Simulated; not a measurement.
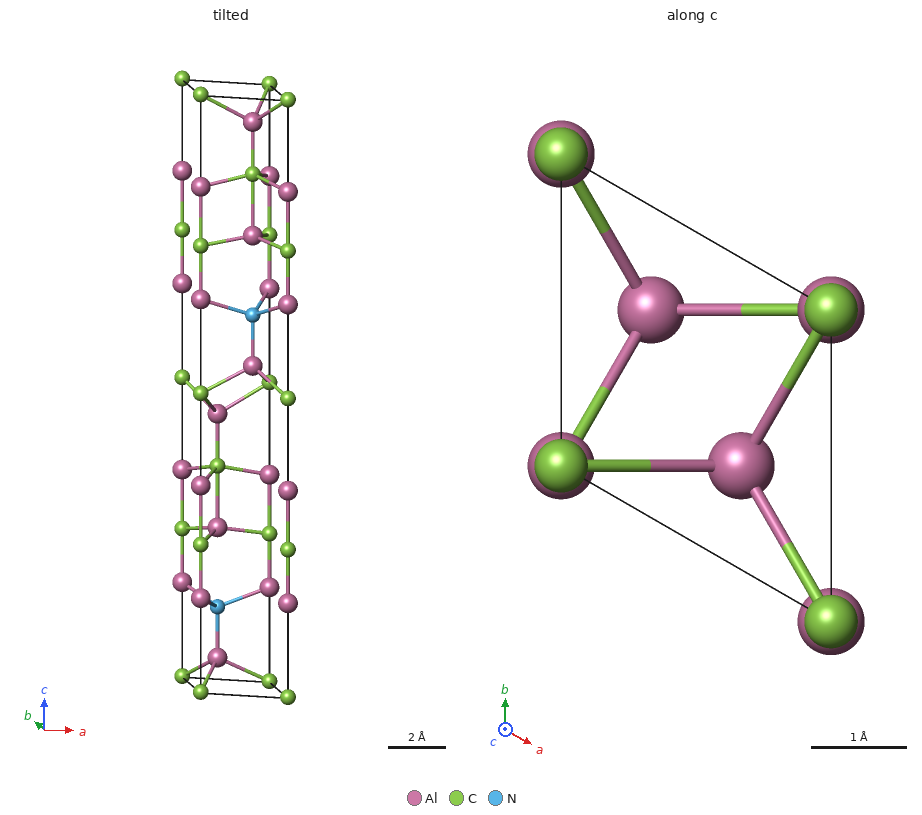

The image is a ball-and-stick drawing of a crystal, viewed slightly off an axis and along the c axis. Atoms at the boundary of the conventional unit cell (the box) are drawn once for each face, edge or corner they touch.

Cell constants: a = 3.28 Å, b = 3.28 Å, c = 21.67 Å, α = 90.00°, β = 90.00°, γ = 120.00°.

Q: Which compound is drawn?

A: Al$_{5}$C$_{3}$N. The cell holds 10 Al, 6 C, 2 N, counting shared atoms by their share.

Q: Space group?

A: P6_3mc (No. 186).

Q: How many neighbours does N have, and of what kind?

A: Four Al in a distorted tetrahedral arrangement at about 1.8 to 2.0 Å.

Q: How do the bonded atoms link up through the crystal?

A: The bonds build a three-dimensional framework.

Starting structure: a structure as deposited in the Crystallography Open Database. The atoms were relaxed in a fixed cell with the program, DFT, PBE, plane-wave PAW, scalar-relativistic.

At this level of theory the cell isn't at rest (compressed, at 4 GPa), so its distances can differ from those at equilibrium, the more so the softer the solid.

The run behind this (18 atoms in its input) needed 74 s of wall time on one thread of Intel Xeon Platinum 8488C (Sapphire Rapids), with a peak memory of 0.64 GiB. The command was `dft run input.yaml --threads 1 --pin off --max-ram 3072MiB --backend cpu --events-out ev --progress --plain --runs-dir out`. The host was shared, and the program was a development build.
